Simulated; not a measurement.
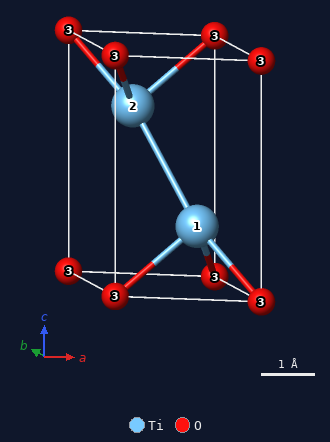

The input geometry (ball-and-stick view of the cell of the calculation, seen slightly off an axis; atoms are numbered from 1 in the order of the input).

# Run report: Ti2O, geometry relaxation

- system: Ti2O (P-3m1, 3 atoms in the cell)
- method: DFT PBE+U, scalar-relativistic, plane waves, PAW, Ueff = 4 eV on Ti d, no spin polarisation

The structure derives from an entry of the Crystallography Open Database. Figures and captions count atoms from 1; the log counts them from 0 in places.

The input:
```yaml
crystal:
  lattice:
    - [2.8651567491, 0.0, 0.0]
    - [-1.4325783745, 2.4812985305, 0.0]
    - [0.0, 0.0, 4.6974747715]
  atoms:
    - { symbol: Ti, position: [0.6666666667, 0.3333333333, 0.2710392931] }
    - { symbol: Ti, position: [0.3333333333, 0.6666666667, 0.7289607069] }
    - { symbol: O, position: [0.0, 0.0, 0.0] }
basis:
  ecutwfc: 420
kpoints:
  mp_grid: { grid: [18, 18, 10] }
hamiltonian:
  xc: pbe
  hubbard: { sites: [{ species: Ti, l: d, u_eff: 4.0 }] }
scf:
  occupations: { method: gaussian, width: 0.1 }
output:
  forces: true
  stress: true
  eigenvalues: true
  write_density: true
  write_potential: true
  elf: true
  volumetric_format: npy
relax:
  adjacent_minimum: "off"
  f_tol: 0.01
  max_steps: 30
  cell: { stress_tol: 0.1, fix: [volume] }
```

Machine: 1 thread of Intel Xeon (Granite Rapids), 96 GiB of memory available, shared host.

Launch command:
```bash
dft run input.yaml --threads 1 --pin off --max-ram 2560MiB --backend cpu --events-out ev --progress --plain --runs-dir out
```

What the program printed:
```
Ti: projections on atomic orbitals take those of the free atom [Ne] 3s2 3p6 3d2 4s2, of charge +0.00 (hamiltonian.pseudopotentials.projection_atoms); the dataset's partial waves leave at most 4.1e-7 of an orbital's norm unspanned inside its sphere
O: projections on atomic orbitals take those of the free atom [He] 2s2 2p4, of charge +0.00 (hamiltonian.pseudopotentials.projection_atoms); the dataset's partial waves leave at most 1.9e-8 of an orbital's norm unspanned inside its sphere
Engine: dft, x86_64-unknown-linux-gnu
Pseudopotentials: kind: paw
Pseudopotential: Ti, paw, valence charge 12, recommended cutoff 420 eV (normal), Ti.paw
Pseudopotential: O, paw, valence charge 6, recommended cutoff 420 eV (normal), O.paw
Functional definition: PBE
  parameter kappa = 0.804
  parameter beta = 0.06672455060314922
  exchange = pbe_x(kappa = kappa, mu = beta*pi^2/3)
  correlation = pbe_c(beta = beta)
Crystal: 3 atoms, lattice volume = 33.396 Å³
Basis set: ecut = 420 eV, 663 PW (Γ), exchange–correlation on 40×40×64 points (8 copies of the dense FFT grid, shifted against one another)
Bands: 19, of which v1, the nominal top of the filled ones, is band 15 counted from 1 (14 counted from 0)
Symmetry: 12 space group operations
Space group: P-3m1 (ITA 164), of the structure as read, at distance tolerance 3.2e-5 Å
k-points: 330 of 3240
Non-local potential: Ti, projectors of the file, l = 0: 3, l = 1: 2, l = 2: 3, l = 3: 1
Non-local potential: O, projectors of the file, l = 0: 2, l = 1: 2, l = 2: 1
PAW form: soft (Blöchl's): semilocal exchange-correlation on the pseudo side does not see the compensation charge
PAW one-centre angular grid: Ti, 590 points (default); XC on 64 Gauss nodes
PAW one-centre angular grid: O, 110 points (default); XC on 64 Gauss nodes
Initial density: superposition of atomic densities (chi_scale 0.1, normalization cell, long waves of neutral atoms under a Hubbard term (reshape's long-wave potential 0.12 eV rms, cloud 2.26 Å wide))
Initial wavefunctions: pseudopotential atomic-orbital guess
Functional: x = pbe(κ = 0.804, μ = 0.2195149727645171), c = pbe(β = 0.06672455060314922)
SCF iter   1: F=—  HF=-5564.187950 eV  |F-HF|=—  |Δ(HF+E_count)|=         —  Δρ=1.36e-1  dr2=1.43e1  ethr=3.10e-3  ⟨swp⟩=4.3  Hψ=23939  notcnv=0
preconditioner: auto → Kerker (q_TF=auto, 2.680 Å⁻¹)  [metal: Δε(μ)=0.010 eV  Ē_g=7.529 eV  σ=0.100 eV  W_gap=0.06  n_scr=10 (ndim 8)  ℏωp=24.0 eV  f_vac=0.000  D(μ)=0.72/eV (n_scr^D=2)]
SCF iter   2: F=—  HF=-5562.388111 eV  |F-HF|=—  |Δ(HF+E_count)|=    1.80e0  Δρ=5.75e-2  dr2=3.88e0  ethr=3.10e-3  ⟨swp⟩=2.4  Hψ=12763  notcnv=0
SCF iter   3: F=—  HF=-5561.723204 eV  |F-HF|=—  |Δ(HF+E_count)|=   6.65e-1  Δρ=3.47e-2  dr2=1.60e0  ethr=3.10e-3  ⟨swp⟩=2.0  Hψ=12104  notcnv=0
SCF iter   4: F=—  HF=-5561.296937 eV  |F-HF|=—  |Δ(HF+E_count)|=   4.26e-1  Δρ=9.54e-3  dr2=6.01e-2  ethr=3.10e-3  ⟨swp⟩=2.6  Hψ=9914  notcnv=0
SCF iter   5: F=—  HF=-5561.291612 eV  |F-HF|=—  |Δ(HF+E_count)|=   5.32e-3  Δρ=4.02e-3  dr2=3.61e-3  ethr=2.00e-4  ⟨swp⟩=2.0  Hψ=10954  notcnv=0
SCF iter   6: F=—  HF=-5561.292638 eV  |F-HF|=—  |Δ(HF+E_count)|=   1.03e-3  Δρ=1.03e-3  dr2=2.66e-4  ethr=1.20e-5  ⟨swp⟩=2.0  Hψ=8232  notcnv=0
SCF iter   7: F=—  HF=-5561.292727 eV  |F-HF|=—  |Δ(HF+E_count)|=   8.92e-5  Δρ=3.42e-4  dr2=2.59e-5  ethr=8.87e-7  ⟨swp⟩=2.0  Hψ=8615  notcnv=0
SCF iter   8: F=—  HF=-5561.292733 eV  |F-HF|=—  |Δ(HF+E_count)|=   5.29e-6  Δρ=7.33e-5  dr2=1.43e-6  ethr=8.62e-8  ⟨swp⟩=2.9  Hψ=11224  notcnv=0
SCF iter   9: F=—  HF=-5561.292733 eV  |F-HF|=—  |Δ(HF+E_count)|=   1.42e-7  Δρ=3.10e-5  dr2=2.78e-7  ethr=4.76e-9  ⟨swp⟩=2.5  Hψ=10428  notcnv=0
SCF iter  10: F=-5561.292733 eV  HF=-5561.292733 eV  |F-HF|=9.50e-9  |Δ(HF+E_count)|=   4.45e-8  Δρ=6.36e-6  dr2=1.36e-8  ethr=3.33e-10  ⟨swp⟩=9.5  Hψ=41854  notcnv=0
SCF 1 converged in 10 iterations: F = -5561.292733 eV  dr2 = 1.36e-8
  greatest PAW one-centre occupation: 0.999 electrons in one spin orbital (limit 2), on the Ti atom at site 1 (counted from 0), in its partial waves of l = 0
relax step   1: F+E_penalty+E_count = -5561.29273264 eV  Δ(F+E_penalty+E_count) = +0.000e0 eV  max|allowed force component| = 6.566e-2 eV/Å  Δτ_max = 0.0000 Å  P = +28.186 GPa  Ω = 33.396 Å³  fix = [volume]  reactions: volume +28.186 GPa  (10 SCF iters, dr2 threshold 1.00e-7 eV, accepted)
Initial density: handed on by an earlier stage of this run
Initial wavefunctions: those handed on with the density
iter 1 solved again at ethr=7.32e-7 eV; its pass at ethr=3.10e-3 eV (dr2=2.19e-4 eV) is discarded
SCF iter   1: F=—  HF=-5561.292942 eV  |F-HF|=—  |Δ(HF+E_count)|=         —  Δρ=5.39e-4  dr2=2.05e-4  ethr=7.32e-7  ⟨swp⟩=1.1  Hψ=34211  notcnv=0
preconditioner: auto → Kerker (q_TF=auto, 2.680 Å⁻¹)  [metal: Δε(μ)=0.008 eV  Ē_g=8.643 eV  σ=0.100 eV  W_gap=0.04  n_scr=10 (ndim 8)  ℏωp=24.0 eV  f_vac=0.000  D(μ)=1.00/eV (n_scr^D=2)]
SCF iter   2: F=—  HF=-5561.292916 eV  |F-HF|=—  |Δ(HF+E_count)|=   2.59e-5  Δρ=3.00e-4  dr2=8.28e-5  ethr=6.84e-7  ⟨swp⟩=1.1  Hψ=6296  notcnv=0
SCF iter   3: F=—  HF=-5561.292898 eV  |F-HF|=—  |Δ(HF+E_count)|=   1.83e-5  Δρ=1.85e-4  dr2=2.27e-5  ethr=2.76e-7  ⟨swp⟩=2.1  Hψ=8164  notcnv=0
SCF iter   4: F=—  HF=-5561.292892 eV  |F-HF|=—  |Δ(HF+E_count)|=   5.48e-6  Δρ=5.32e-5  dr2=7.21e-7  ethr=7.58e-8  ⟨swp⟩=2.0  Hψ=8246  notcnv=0
SCF iter   5: F=-5561.292892 eV  HF=-5561.292892 eV  |F-HF|=2.89e-9  |Δ(HF+E_count)|=   1.73e-8  Δρ=1.43e-5  dr2=4.30e-8  ethr=8.98e-10  ⟨swp⟩=8.7  Hψ=40598  notcnv=0
SCF 2 converged in 5 iterations: F = -5561.292892 eV  dr2 = 4.30e-8
relax step   2: F+E_penalty+E_count = -5561.29289218 eV  Δ(F+E_penalty+E_count) = -1.595e-4 eV  max|allowed force component| = 7.627e-3 eV/Å  Δτ_max = 0.0023 Å  P = +28.140 GPa  Ω = 33.396 Å³  energy of the carried Pulay correction = +7.740e-17 eV  fix = [volume]  reactions: volume +28.140 GPa  (5 SCF iters, dr2 threshold 2.69e-7 eV, accepted)
iter 1 solved again at ethr=1.13e-7 eV; its pass at ethr=3.10e-3 eV (dr2=3.38e-5 eV) is discarded
SCF iter   1: F=—  HF=-5561.292948 eV  |F-HF|=—  |Δ(HF+E_count)|=         —  Δρ=2.46e-4  dr2=3.42e-5  ethr=1.13e-7  ⟨swp⟩=2.0  Hψ=39386  notcnv=0
preconditioner: auto → Kerker (q_TF=auto, 2.680 Å⁻¹)  [metal: Δε(μ)=0.007 eV  Ē_g=8.641 eV  σ=0.100 eV  W_gap=0.04  n_scr=10 (ndim 8)  ℏωp=24.0 eV  f_vac=0.000  D(μ)=1.00/eV (n_scr^D=2)]
SCF iter   2: F=—  HF=-5561.292946 eV  |F-HF|=—  |Δ(HF+E_count)|=   2.18e-6  Δρ=1.63e-4  dr2=1.61e-5  ethr=1.13e-7  ⟨swp⟩=1.0  Hψ=6270  notcnv=0
SCF iter   3: F=—  HF=-5561.292943 eV  |F-HF|=—  |Δ(HF+E_count)|=   3.34e-6  Δρ=8.54e-5  dr2=3.27e-6  ethr=5.37e-8  ⟨swp⟩=2.0  Hψ=8366  notcnv=0
SCF iter   4: F=—  HF=-5561.292942 eV  |F-HF|=—  |Δ(HF+E_count)|=   8.03e-7  Δρ=2.61e-5  dr2=2.80e-7  ethr=1.09e-8  ⟨swp⟩=2.0  Hψ=8152  notcnv=0
SCF iter   5: F=-5561.292942 eV  HF=-5561.292942 eV  |F-HF|=4.24e-9  |Δ(HF+E_count)|=   5.00e-8  Δρ=1.06e-5  dr2=2.01e-8  ethr=5.71e-10  ⟨swp⟩=7.6  Hψ=32956  notcnv=0
SCF 3 converged in 5 iterations: F = -5561.292942 eV  dr2 = 2.01e-8
relax step   3: F+E_penalty+E_count = -5561.29294205 eV  Δ(F+E_penalty+E_count) = -4.987e-5 eV  max|allowed force component| = 9.489e-5 eV/Å  Δτ_max = 0.0008 Å  P = +28.121 GPa  Ω = 33.396 Å³  energy of the carried Pulay correction = +1.574e-15 eV  fix = [volume]  reactions: volume +28.121 GPa  (5 SCF iters, dr2 threshold 1.71e-7 eV, accepted)
Initial wavefunctions: pseudopotential atomic-orbital guess (no wavefunctions were taken with the density)
iter 1 solved again at ethr=5.66e-9 eV; its pass at ethr=3.10e-3 eV (dr2=1.70e-6 eV) is discarded
SCF iter   1: F=—  HF=-5561.292941 eV  |F-HF|=—  |Δ(HF+E_count)|=         —  Δρ=1.15e-5  dr2=2.10e-8  ethr=5.66e-9  ⟨swp⟩=2.9  Hψ=41105  notcnv=0
preconditioner: auto → Kerker (q_TF=auto, 2.680 Å⁻¹)  [metal: Δε(μ)=0.007 eV  Ē_g=8.642 eV  σ=0.100 eV  W_gap=0.04  n_scr=10 (ndim 8)  ℏωp=24.0 eV  f_vac=0.000  D(μ)=1.00/eV (n_scr^D=2)]
SCF iter   2: F=—  HF=-5561.292941 eV  |F-HF|=—  |Δ(HF+E_count)|=   1.00e-9  Δρ=6.67e-6  dr2=8.29e-9  ethr=7.01e-11  ⟨swp⟩=2.9  Hψ=10623  notcnv=0
SCF iter   3: F=—  HF=-5561.292941 eV  |F-HF|=—  |Δ(HF+E_count)|=   2.95e-9  Δρ=1.70e-6  dr2=6.94e-10  ethr=2.76e-11  ⟨swp⟩=2.5  Hψ=11169  notcnv=0
SCF iter   4: F=-5561.292941 eV  HF=-5561.292941 eV  |F-HF|=1.73e-11  |Δ(HF+E_count)|=  1.76e-10  Δρ=4.96e-7  dr2=5.09e-11  ethr=1.00e-12  ⟨swp⟩=4.0  Hψ=29425  notcnv=0
SCF 4 converged in 4 iterations: F = -5561.292941 eV  dr2 = 5.09e-11
relax step   4: F+E_penalty+E_count = -5561.29294109 eV  Δ(F+E_penalty+E_count) = +9.628e-7 eV  max|allowed force component| = 5.441e-5 eV/Å  Δτ_max = 0.0000 Å  P = +28.122 GPa  Ω = 33.396 Å³  fix = [volume]  reactions: volume +28.122 GPa  stress off target by 2.47e-2 GPa on what of the cell is left free  SCF on the basis re-selected at this cell (its energy is not comparable with the rows above)  (4 SCF iters)
```

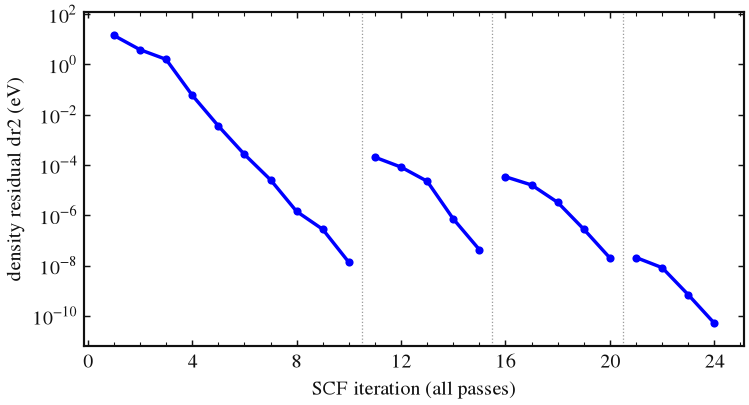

Convergence of the self-consistent field: density residual dr2 against the SCF iteration. The dotted lines part the SCF passes of the relaxation: geometry steps, rejected trials and re-solves on a re-selected basis. The passes take 10, 5, 5 and 4 iterations.

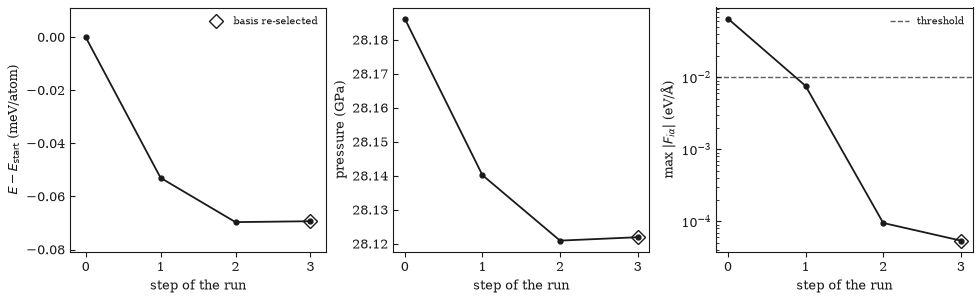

Progress of the relaxation, step by step (the first geometry is step 0 here and step 1 in the log). The energy falls by 0.1 meV per atom in 2 geometry steps. The largest force component goes from 0.066 to under 0.0001 eV/Å. The pressure goes from 28.19 to 28.12 GPa. The atoms keep their places relative to the cell (all moves are under 0.005 Å). Among the contacts that change: Ti1–Ti2 2.714 → 2.709 Å. The space group stays P-3m1 (No. 164). A last SCF at the same geometry on a re-selected plane-wave basis shifts the energy by +0.0 meV per atom. (Atoms are counted from 1 in the order of the input.)

```
basis re-selected at this cell: Δ(F+E_penalty+E_count) = +9.628e-7 eV, ΔP = +0.001 GPa vs the last step (what re-selecting the basis moved, of the pressure what is left beyond the Pulay correction that the steps carried, after the strain that the cell walked since its last selection, with what the two solves' SCF thresholds leave and, on support functions, any second-order correction that the steps lacked; it is no measure of the basis error at this ecutwfc). This SCF's stress stands 2.47e-2 GPa from its target on what of the cell is left free (relax.cell.stress_tol is 1.00e-1 GPa) and its largest allowed force component is 5.44e-5 eV/Å (relax.f_tol is 1.00e-2 eV/Å): within both
SCF converged after 4 iterations
Free energy (F): -5561.292941 eV
Harris-Foulkes:  -5561.292941 eV  (|F-HF|=1.73e-11)
Internal energy: -5561.287953 eV  (E = F + TS)
E sigma→0 (E₀):  -5561.290447 eV
Entropy (-TS):   -0.004988 eV (-1.663 meV/atom)
Fermi energy:    17.509914 eV
--- Per-component energies (eV) ---
  E_band       = -212.867466
  E_kinetic    = 730.392225
  E_local      = -1626.721602  (includes V_loc(G=0)·N_el)
  E_nonlocal   = 61.818206
  E_hartree    = 668.894189
  E_xc         = -273.008837
  E_vxc        = -343.967303  (∫ρ·V_xc dr)
  E_hubbard    = 8.092556  (on-site DFT+U / exact-exchange correction)
  E_vhub       = 4.718324  (the Hubbard potential's part of the band-sum identity)
  E_paw        = -2253.182499  (= ΣΔE_a)
  E_vpaw       = -376.898370  (= ΣTr[D̂ρ^β])
  E_aug_tail   = 0.002642  (compensation charges beyond the density's cutoff)
  E_ewald      = -2877.574833
  E_smearing   = -0.004988  (= −TS)
  E_closure    = -0.000000  (closes the sum)
  Σ components = -5561.292941   (vs F -5561.292941, Δ=0.00e0)
--- Forces (eV/Å), atoms counted from 1 ---
  atom   1  Ti     0.00000000    -0.00000000    -0.00005441
  atom   2  Ti    -0.00000000     0.00000000     0.00005441
  atom   3  O      0.00000000     0.00000000     0.00000000
  max |Σ_I F_I| component: 2.31e-18 eV/Å
--- Stress (GPa, compression-positive) ---
       28.109581      -0.000000      -0.000000
        0.000000      28.109581       0.000000
       -0.000000       0.000000      28.146596
  P = ⅓ Tr σ = 28.1219 GPa (281.219 kbar)
--- Band table (eV; the first three rows and the last of 330) ---
  k-point 0: bands = ["-40.4469", "-40.2573", "-17.2113", "-16.3501", "-16.3501", "-16.2623", "-16.2416", "-16.2416", "-4.2877", "9.1692", "11.1037", "11.1037", "13.1903", "16.9828", "17.4793", "18.0829", "18.0829", "18.7026", "18.7026"]
  k-point 1: bands = ["-40.4436", "-40.2612", "-17.1901", "-16.3487", "-16.3487", "-16.2866", "-16.2430", "-16.2430", "-4.2796", "9.1137", "11.0970", "11.0970", "13.3206", "16.7897", "17.6748", "18.0564", "18.0564", "18.7071", "18.7071"]
  k-point 2: bands = ["-40.4340", "-40.2723", "-17.1281", "-16.3564", "-16.3448", "-16.3448", "-16.2468", "-16.2468", "-4.2586", "8.9766", "11.0784", "11.0784", "13.6733", "16.4678", "17.9641", "17.9641", "17.9916", "18.8330", "18.8330"]
  k-point 329: bands = ["-40.2340", "-40.2340", "-16.9082", "-16.9082", "-16.8009", "-16.7603", "-16.3737", "-16.3737", "-3.5928", "9.2995", "9.2995", "10.0396", "16.1868", "16.6358", "16.6358", "18.8764", "18.8764", "19.1679", "20.5172"]
Occupation matrices written to [file]
--- Relaxed structure (3 steps of the walk, 3 accepted, 1 SCFs on fresh bases) ---
  F+E_penalty+E_count = -5561.29294109 eV   max|allowed force component| = 5.441e-5 eV/Å   (the final SCF, on the basis selected at the relaxed cell)
  cell:  # Å, volume = 33.3958 Å³
    - [2.8641770363487287, -2.885764503414217e-11, -3.14099251126061e-20]
    - [-1.4320885181493728, 2.480450074428453, -7.324100929916991e-31]
    - [-5.149712344349612e-20, -2.9731878083288633e-20, 4.700688932395562]
  atoms:
    - { symbol: Ti, position: [0.6666666666666666, 0.33333333333333326, 0.2717119624191687] }
    - { symbol: Ti, position: [0.33333333333333326, 0.6666666666666666, 0.728288037580831] }
    - { symbol: O, position: [4.250511082760945e-36, -1.3475316787946947e-37, 4.527839539413356e-72] }
```

Trajectory as extended XYZ (Å, eV, eV/Å), 4 frames, from step=1 to step=4:
```
3
Lattice="2.8652 0.0000 0.0000 -1.4326 2.4813 0.0000 0.0000 0.0000 4.6975" Properties=species:S:1:pos:R:3:forces:R:3 step=1 energy=-5561.29273 pressure_GPa=28.19
Ti    1.4326    0.8271    1.2732    0.0000   0.0000   0.0657
Ti    0.0000    1.6542    3.4243    0.0000   0.0000  -0.0657
O     0.0000    0.0000    0.0000    0.0000   0.0000   0.0000
3
Lattice="2.8656 0.0000 0.0000 -1.4328 2.4817 0.0000 0.0000 0.0000 4.6960" Properties=species:S:1:pos:R:3:forces:R:3 step=2 energy=-5561.29289 pressure_GPa=28.14
Ti    1.4328    0.8272    1.2751    0.0000   0.0000   0.0076
Ti    0.0000    1.6545    3.4208    0.0000   0.0000  -0.0076
O     0.0000    0.0000    0.0000    0.0000   0.0000   0.0000
3
Lattice="2.8642 0.0000 0.0000 -1.4321 2.4804 0.0000 0.0000 0.0000 4.7007" Properties=species:S:1:pos:R:3:forces:R:3 step=3 energy=-5561.29294 pressure_GPa=28.12
Ti    1.4321    0.8268    1.2772    0.0000   0.0000   0.0001
Ti    0.0000    1.6536    3.4235    0.0000   0.0000  -0.0001
O     0.0000    0.0000    0.0000    0.0000   0.0000   0.0000
3
Lattice="2.8642 0.0000 0.0000 -1.4321 2.4804 0.0000 0.0000 0.0000 4.7007" Properties=species:S:1:pos:R:3:forces:R:3 step=4 energy=-5561.29294 pressure_GPa=28.12
Ti    1.4321    0.8268    1.2772    0.0000   0.0000  -0.0001
Ti    0.0000    1.6536    3.4235    0.0000   0.0000   0.0001
O     0.0000    0.0000    0.0000    0.0000   0.0000   0.0000
```

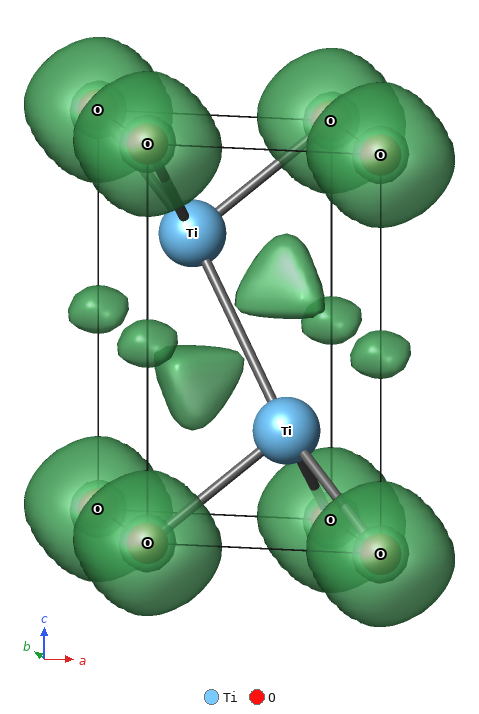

Isosurface of the electron localisation function at 0.65 (green), seen slightly off an axis. Core shells and regions of very low density are left out. Sticks mark near contacts. The outline is the cell set on symmetry axes. Along the contacts the grid gives the following. Ti–O (2.09 Å): the ELF is about 0.10 at the midpoint (no shared pair; the contact is polar). Ti–Ti (2.71 Å): the ELF is about 0.25 at the midpoint (no shared electron pair). The plotted fields are those of the smooth pseudo-waves, so they aren't physical inside the PAW spheres.

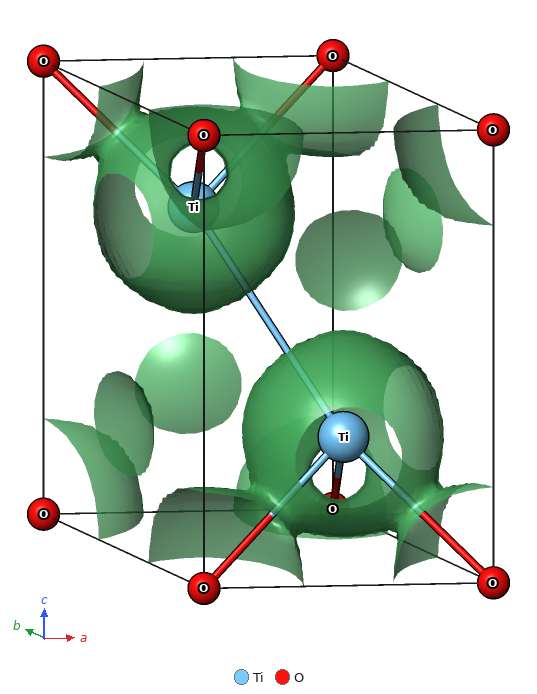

Isosurface of the valence charge density (pseudo) at 0.4 e/Å³ (green), seen at an oblique angle. Sticks mark near contacts. The outline is the cell set on symmetry axes. At this value the density is joined into sheets; it holds about 80 % of the electrons treated as valence (semicore included). It is pinched off along the Ti–Ti (2.71 Å) and Ti–Ti (2.86 Å) contacts. On the grid the lowest density along these lines, outside the cores, is 0.47 e/Å³ (Ti–O, 2.09 Å), 0.26 e/Å³ (Ti–Ti, 2.71 Å) and 0.21 e/Å³ (Ti–Ti, 2.86 Å).

Key numbers:

- outcome: converged
- space group (tolerance 0.01 Å): P-3m1 (164)
- electrons treated: 30
- free energy: −5561.2929 eV
- Fermi energy: 17.510 eV
- gap on the k-point mesh: none (metallic)
- pressure: 28.12 GPa
- final volume: 33.40 Å³
- largest force (length of the vector) at the end: under 0.001 eV/Å
- final cell: a = 2.864 Å, b = 2.864 Å, c = 4.701 Å, α = 90.00°, β = 90.00°, γ = 120.00°
- wall time: 41 s
- peak memory: 0.64 GiB

The cell is under a pressure of 28 GPa at this level, so it is not at its volume of zero pressure.
